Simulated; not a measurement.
Single-point calculation of W16S31 (part 2 of 3)

W16S31 (defect cell, 47 atoms in the cell); DFT PBE, scalar-relativistic, plane waves, PAW, spin-polarised; cutoff 420 eV, 2×1×1 k-mesh, Gaussian smearing of 0.05 eV, collinear spins. The structure derives from an entry of the Crystallography Open Database.

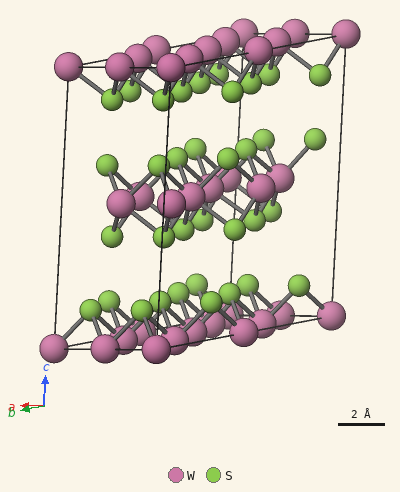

**Figure 1.** The structure as given in the input (ball-and-stick view of the cell of the calculation, seen at an oblique angle). An atom can appear more than once, as a periodic image.

## Output, continued
```
--- Forces (eV/Å), atoms counted from 1 ---
  atom   1  W      0.00029010    -0.00038485    -0.00080006
  atom   2  W      0.00068413    -0.00010868    -0.00020691
  atom   3  W     -0.00049965     0.00016647    -0.00231599
  atom   4  W     -0.00595042    -0.00068485    -0.00123254
  atom   5  W      0.00001810     0.00030628    -0.00149534
  atom   6  W     -0.00280339     0.00101675    -0.00391966
  atom   7  W      0.00037213    -0.00037448    -0.00104153
  atom   8  W     -0.00366259     0.00595377     0.00221759
  atom   9  W      0.00082864    -0.00104593    -0.00078387
  atom  10  W      0.00422883    -0.00008638     0.00578522
  atom  11  W      0.00021643    -0.00023611     0.00283276
  atom  12  W     -0.00000690     0.00042634    -0.00286668
  atom  13  W     -0.00003280    -0.00000351     0.00274652
  atom  14  W     -0.00125383     0.00120394    -0.00343111
  atom  15  W      0.00501745    -0.00403461    -0.01834913
  atom  16  W      0.00901614    -0.00574342    -0.01064448
  atom  17  S     -0.00523372     0.00236123    -0.00388037
  atom  18  S     -0.00565106    -0.00161784     0.00558941
  atom  19  S      0.00315920    -0.00091844    -0.00171094
  atom  20  S     -0.00508331     0.00295270     0.00897645
  atom  21  S      0.00262626    -0.00096105    -0.00169081
  atom  22  S      0.00224036    -0.00231370    -0.00244152
  atom  23  S     -0.00000206     0.00036762    -0.00130644
  atom  24  S      0.00092044    -0.00152955     0.00048868
  atom  25  S      0.00030032     0.00017793    -0.00100594
  atom  26  S     -0.00583914     0.01116811    -0.00082275
  atom  27  S     -0.00260343     0.00154120    -0.00091873
  atom  28  S     -0.01071720    -0.00155241     0.00070706
  atom  29  S     -0.00239328     0.00145193    -0.00057111
  atom  30  S      0.00253662    -0.00043083     0.00063631
  atom  31  S      0.00146448    -0.00080813     0.00249610
  atom  32  S      0.00099382     0.00112538     0.00986277
  atom  33  S      0.00880787    -0.00227367     0.00388998
  atom  34  S      0.00709267    -0.00300452     0.00086205
  atom  35  S     -0.00094745    -0.00045591    -0.00003154
  atom  36  S      0.00446106    -0.00426024    -0.00182703
  atom  37  S     -0.00150459     0.00009649    -0.00114670
  atom  38  S      0.00204961    -0.00083893     0.00867918
  atom  39  S      0.00001585     0.00007346    -0.00194492
  atom  40  S     -0.00001096     0.00108596     0.00413282
  atom  41  S      0.00031284    -0.00040699    -0.00159070
  atom  42  S      0.00183573     0.00545261    -0.00029272
  atom  43  S      0.00013085    -0.00044031     0.00155575
  atom  44  S     -0.00167629    -0.00299645    -0.00373057
  atom  45  S      0.00143423    -0.00091437     0.00218340
  atom  46  S     -0.00218727     0.00102340     0.00408313
  atom  47  S     -0.00299464     0.00047297     0.00425443
  max |Σ_I F_I| component: 2.05e-5 eV/Å
--- Band table (eV) ---
  k-point 0 ↑: bands = ["-63.1493", "-63.0950", "-63.0834", "-63.0743", "-63.0693", "-63.0678", "-63.0589", "-63.0577", "-63.0504", "-63.0500", "-63.0497", "-63.0484", "-63.0440", "-63.0421", "-63.0323", "-63.0238", "-27.6028", "-27.5969", "-27.5578", "-27.5411", "-27.5407", "-27.5105", "-27.5080", "-27.4692", "-27.4681", "-27.4494", "-27.4318", "-27.4046", "-27.3813", "-27.3798", "-27.3741", "-27.3656", "-27.3648", "-27.3610", "-27.3519", "-27.3503", "-27.3354", "-27.3319", "-27.3304", "-27.3191",
      "-27.3158", "-27.3110", "-27.3091", "-27.3016", "-27.2993", "-27.2988", "-27.2981", "-27.2975", "-27.2943", "-27.2923", "-27.2872", "-27.2788", "-27.2770", "-27.2761", "-27.2638", "-27.2597", "-27.2493", "-27.2179", "-27.2166", "-27.2139", "-27.1976", "-27.1743", "-27.1476", "-27.0992", "-4.0810", "-3.8363", "-3.1667", "-3.1098", "-2.9562", "-2.8790", "-2.5595", "-2.1828", "-2.1462", "-2.1301", "-1.9145", "-1.8956", "-1.8801", "-1.8740", "-1.8684", "-1.8329",
      "-1.8223", "-1.8167", "-1.8141", "-1.8113", "-1.7785", "-1.6979", "-1.6218", "-1.5957", "-1.5869", "-1.5766", "-1.5735", "-1.5597", "-1.5352", "-1.4993", "-1.4965", "3.9165", "4.1845", "4.2619", "4.2652", "4.2763", "4.4186", "4.4435", "4.8662", "4.9176", "4.9402", "5.0348", "5.0481", "5.1150", "5.1933", "5.4455", "5.5064", "5.5100", "5.5169", "5.5575", "5.5620", "5.5747", "5.6109", "5.6496", "5.7062", "5.8164",
      "5.9906", "6.1999", "6.2991", "6.3438", "6.3577", "6.3675", "6.3768", "6.3888", "6.4319", "6.4523", "6.5096", "6.5512", "6.5686", "6.6246", "6.6527", "6.7092", "6.9976", "7.1443", "7.1719", "7.2172", "7.2724", "7.3847", "7.4207", "7.4376", "7.4431", "7.4457", "7.4724", "7.4874", "7.4999", "7.5239", "7.5753", "7.7483", "7.7816", "7.9302", "8.0285", "8.0327", "8.0580", "8.1819", "8.1896", "8.2202",
      "8.3734", "8.4256", "8.4706", "8.6259", "8.6319", "8.6816", "8.7423", "8.8531", "8.8674", "8.8765", "8.8809", "8.8920", "8.8995", "8.9115", "8.9511", "8.9918", "9.1075", "9.2729", "9.2835", "9.2897", "9.4031", "9.4469", "9.5327", "9.5454", "9.6266", "9.6284", "9.6593", "9.6971", "9.8271", "9.8734", "9.8884", "9.9013", "9.9212", "9.9409", "9.9528", "9.9711", "9.9908", "10.0331", "10.1711", "10.2311",
      "10.2500", "10.2601", "10.3109", "10.7271", "11.4579", "12.1281", "12.3558", "12.8810", "12.9531", "13.0679", "13.1284", "13.3914", "13.4132", "13.4430", "13.4690", "13.5245", "13.6279", "13.6749", "13.7152", "13.7362", "13.7602", "13.7874", "13.8038", "13.8057", "13.8087", "13.8248", "13.8435", "13.8904", "13.9149", "13.9181", "13.9386", "14.0188", "14.0621", "14.0891", "14.1397", "14.1535", "14.1642", "14.1897", "14.2089", "14.2123",
      "14.2234", "14.2340", "14.2593", "14.3136", "14.3648", "14.4239", "14.4690", "14.4799", "14.4937", "14.6635", "14.8104", "14.8840", "14.8908"]
  k-point 1 ↑: bands = ["-63.1490", "-63.0942", "-63.0800", "-63.0783", "-63.0693", "-63.0610", "-63.0602", "-63.0546", "-63.0543", "-63.0537", "-63.0514", "-63.0474", "-63.0443", "-63.0424", "-63.0302", "-63.0261", "-27.5409", "-27.5173", "-27.4978", "-27.4958", "-27.4943", "-27.4829", "-27.4415", "-27.4411", "-27.4400", "-27.4395", "-27.4300", "-27.4078", "-27.4015", "-27.3989", "-27.3853", "-27.3716", "-27.3698", "-27.3525", "-27.3410", "-27.3390", "-27.3375", "-27.3363", "-27.3273", "-27.3209",
      "-27.3157", "-27.3153", "-27.3150", "-27.3145", "-27.3140", "-27.3132", "-27.3115", "-27.2990", "-27.2947", "-27.2932", "-27.2913", "-27.2886", "-27.2786", "-27.2752", "-27.2739", "-27.2694", "-27.2690", "-27.2680", "-27.2672", "-27.2655", "-27.2387", "-27.2363", "-27.1617", "-27.1453", "-3.3685", "-3.3260", "-3.1635", "-3.1016", "-2.6043", "-2.5884", "-2.5784", "-2.5198", "-2.4316", "-2.4151", "-2.4037", "-2.3066", "-2.2560", "-2.1697", "-1.9604", "-1.9362",
      "-1.9219", "-1.9020", "-1.8913", "-1.8179", "-1.7102", "-1.6915", "-1.6838", "-1.6236", "-1.5844", "-1.5450", "-1.5347", "-1.5016", "-1.4356", "-1.4316", "-1.4023", "4.7436", "4.7933", "4.9946", "5.0467", "5.0496", "5.0623", "5.0776", "5.0930", "5.1019", "5.1325", "5.1467", "5.1870", "5.2273", "5.2912", "5.3147", "5.3407", "5.4229", "5.5906", "5.6518", "5.7393", "5.9723", "6.0612", "6.0844", "6.1443", "6.1669",
      "6.2055", "6.2589", "6.2938", "6.3726", "6.4401", "6.4567", "6.4743", "6.5004", "6.5267", "6.5436", "6.5542", "6.5769", "6.5790", "6.5849", "6.6019", "6.6346", "6.6474", "6.8186", "6.8444", "6.9883", "7.0165", "7.0943", "7.1202", "7.1866", "7.2089", "7.2380", "7.2511", "7.2885", "7.4245", "7.4509", "7.4743", "7.5223", "7.5576", "7.5850", "7.6369", "7.6544", "7.6581", "7.8985", "7.9297", "7.9951",
      "8.0429", "8.1321", "8.1555", "8.4136", "8.5175", "8.5358", "8.5417", "8.5546", "8.5561", "8.5623", "8.5707", "8.5976", "8.6074", "8.6180", "8.6267", "8.7076", "8.7413", "8.9629", "9.0187", "9.0735", "9.1870", "9.2390", "9.3241", "9.3967", "9.4039", "9.4618", "9.6701", "9.7958", "9.8066", "9.8778", "9.9206", "9.9242", "9.9262", "9.9406", "9.9459", "10.0051", "10.1249", "10.1616", "10.2651", "10.3032",
      "10.3266", "10.6558", "10.6600", "10.6873", "10.6920", "12.0843", "12.2769", "12.6795", "12.7162", "12.7704", "12.8148", "12.8884", "12.9587", "13.0342", "13.0370", "13.0747", "13.0841", "13.2107", "13.2635", "13.2917", "13.3798", "13.4018", "13.4126", "13.5754", "13.6193", "13.6448", "13.6748", "13.7785", "13.7885", "13.8026", "13.8509", "13.8717", "13.9013", "13.9210", "13.9465", "13.9642", "14.0207", "14.0576", "14.0943", "14.1337",
      "14.1534", "14.1642", "14.1992", "14.2578", "14.2841", "14.3713", "14.4117", "14.4371", "14.5068", "14.6642", "14.7121", "14.7511", "14.8834"]
  k-point 0 ↓: bands = ["-63.1493", "-63.0950", "-63.0834", "-63.0743", "-63.0693", "-63.0678", "-63.0589", "-63.0577", "-63.0504", "-63.0500", "-63.0497", "-63.0484", "-63.0440", "-63.0421", "-63.0323", "-63.0238", "-27.6028", "-27.5969", "-27.5578", "-27.5411", "-27.5407", "-27.5105", "-27.5080", "-27.4692", "-27.4681", "-27.4494", "-27.4318", "-27.4046", "-27.3813", "-27.3798", "-27.3741", "-27.3656", "-27.3648", "-27.3610", "-27.3519", "-27.3503", "-27.3354", "-27.3319", "-27.3304", "-27.3191",
      "-27.3158", "-27.3110", "-27.3091", "-27.3016", "-27.2993", "-27.2988", "-27.2981", "-27.2975", "-27.2943", "-27.2923", "-27.2872", "-27.2788", "-27.2770", "-27.2761", "-27.2638", "-27.2597", "-27.2493", "-27.2179", "-27.2166", "-27.2139", "-27.1976", "-27.1743", "-27.1476", "-27.0992", "-4.0810", "-3.8363", "-3.1667", "-3.1098", "-2.9562", "-2.8790", "-2.5595", "-2.1828", "-2.1462", "-2.1301", "-1.9145", "-1.8956", "-1.8801", "-1.8740", "-1.8684", "-1.8329",
      "-1.8223", "-1.8167", "-1.8141", "-1.8113", "-1.7785", "-1.6979", "-1.6218", "-1.5957", "-1.5869", "-1.5766", "-1.5735", "-1.5597", "-1.5352", "-1.4993", "-1.4965", "3.9165", "4.1845", "4.2619", "4.2652", "4.2763", "4.4186", "4.4435", "4.8662", "4.9176", "4.9402", "5.0348", "5.0481", "5.1150", "5.1933", "5.4455", "5.5064", "5.5100", "5.5169", "5.5575", "5.5620", "5.5747", "5.6109", "5.6496", "5.7062", "5.8164",
      "5.9906", "6.1999", "6.2991", "6.3438", "6.3577", "6.3675", "6.3768", "6.3888", "6.4319", "6.4523", "6.5096", "6.5512", "6.5686", "6.6246", "6.6527", "6.7092", "6.9976", "7.1443", "7.1719", "7.2172", "7.2724", "7.3847", "7.4207", "7.4376", "7.4431", "7.4457", "7.4724", "7.4874", "7.4999", "7.5239", "7.5753", "7.7483", "7.7816", "7.9302", "8.0285", "8.0327", "8.0580", "8.1819", "8.1896", "8.2202",
      "8.3734", "8.4256", "8.4706", "8.6259", "8.6319", "8.6816", "8.7423", "8.8531", "8.8674", "8.8765", "8.8809", "8.8920", "8.8995", "8.9115", "8.9511", "8.9918", "9.1075", "9.2729", "9.2835", "9.2897", "9.4031", "9.4469", "9.5327", "9.5454", "9.6266", "9.6284", "9.6593", "9.6971", "9.8271", "9.8734", "9.8884", "9.9013", "9.9212", "9.9409", "9.9528", "9.9711", "9.9908", "10.0331", "10.1711", "10.2311",
      "10.2500", "10.2601", "10.3109", "10.7271", "11.4579", "12.1281", "12.3558", "12.8810", "12.9531", "13.0679", "13.1284", "13.3914", "13.4132", "13.4430", "13.4690", "13.5245", "13.6279", "13.6749", "13.7152", "13.7362", "13.7602", "13.7874", "13.8038", "13.8057", "13.8087", "13.8248", "13.8435", "13.8904", "13.9149", "13.9181", "13.9386", "14.0188", "14.0621", "14.0891", "14.1397", "14.1535", "14.1642", "14.1897", "14.2089", "14.2123",
      "14.2234", "14.2340", "14.2593", "14.3136", "14.3648", "14.4239", "14.4690", "14.4799", "14.4937", "14.6635", "14.8104", "14.8840", "14.8908"]
```

A run of the calculation behind this (47 atoms in its input) took 2.5 min of wall time on 4 threads of Arm Neoverse V2, with a peak memory of 3.4 GiB. The command was `dft run input.yaml --threads 4 --pin off --max-ram 10240MiB --backend cpu --events-out ev --progress --plain --runs-dir out`. The host was shared, and the program was a development build.
